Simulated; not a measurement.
Given this structure:

```xyz
5
Lattice="4.7312 0.0000 0.0000 0.0000 4.7312 0.0000 0.0000 0.0000 4.0215" Properties=species:S:1:pos:R:3 pbc="T T T"
K     2.3656    2.3656    2.0108
Ca    0.0000    0.0000    0.0000
F     0.0000    2.3656    0.0000
F     0.0000    0.0000    2.0108
F     2.3656    0.0000    0.0000
```

### Work out the structure from the coordinates.

The solid is KCaF3. The space group is P4/mmm (No. 123); the lattice is primitive tetragonal. Content of the cell: 1 K, 1 Ca, 3 F (Z = 1). With all contacts inside bonding distance counted, the coordination numbers are K 12, Ca 6 and F 6.

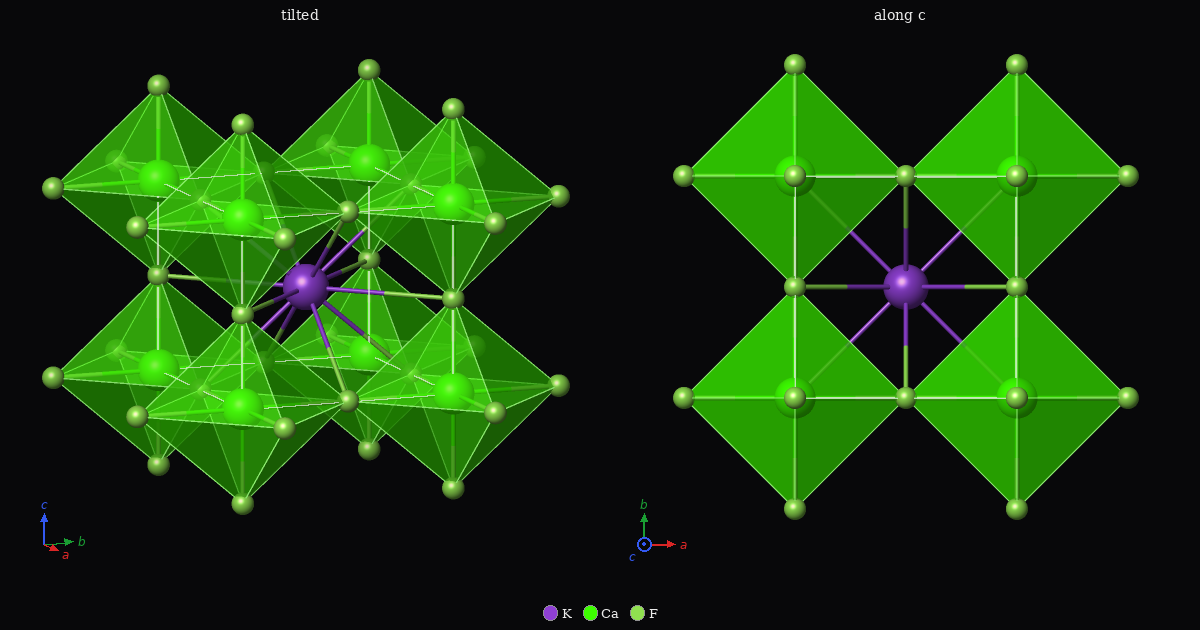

Polyhedral model, viewed slightly off an axis and along the c axis. Atoms at the boundary of the conventional unit cell (the box) are drawn once for each face, edge or corner they touch. A few atoms beyond the faces are included.

The structure was taken from a structure listed in the Materials Project. The cell was then strained or its atoms displaced on purpose. The program was used for an electronic-structure calculation on it.

Run time: the LDA single point behind this (5 atoms in its input) took 3.6 s of wall time on one thread (processor not recorded). The program was a development build.
